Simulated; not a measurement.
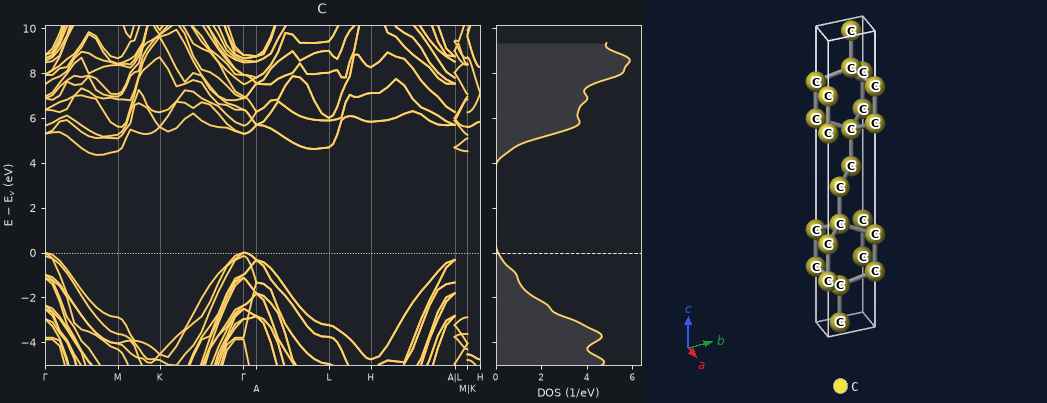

Band structure and density of states, beside the structure. Energies are counted from the top of the valence band. The DOS curve is built from the levels of the k mesh with Gaussians 0.55 eV wide, which also blur the band edges; ripples of that width can come from the mesh.

Calculation on C, space group P6_3/mmc (No. 194), 12 atoms in the cell; a = 2.522 Å, c = 12.356 Å (hexagonal axes).

Computed with an electronic-structure code: PBE, JTH PAW, no spin polarisation, no spin-orbit coupling, 12×12×3 k mesh, 780 eV cutoff, Fermi-Dirac smearing of 0.05 eV.

> What does the band structure say about the gap?

An insulator. The gap along this path is 4.36 eV and indirect, from the valence-band top at Γ to the conduction-band bottom between Γ and M; the smallest direct gap is 5.30 eV, at Γ.

> How many bands meet at the valence-band top?

Two bands meet at the valence-band top at Γ: it is doubly degenerate (spin aside). The next level lies only 0.15 eV lower.

LDA, GGA and most meta-GGA functionals understate gaps. This is a hexagonal form of diamond, not graphite.

Run time: a run of the PBE band structure behind this (12 atoms in its input) took 10 s (wall time) on 4 threads of Arm Neoverse V1, with a peak memory of 0.85 GiB. Command: `dft run input.yaml --threads 4 --pin off --max-ram 11264MiB --backend cpu --events-out ev --progress --plain --runs-dir out`. The host was shared with other jobs. The program was a development build.
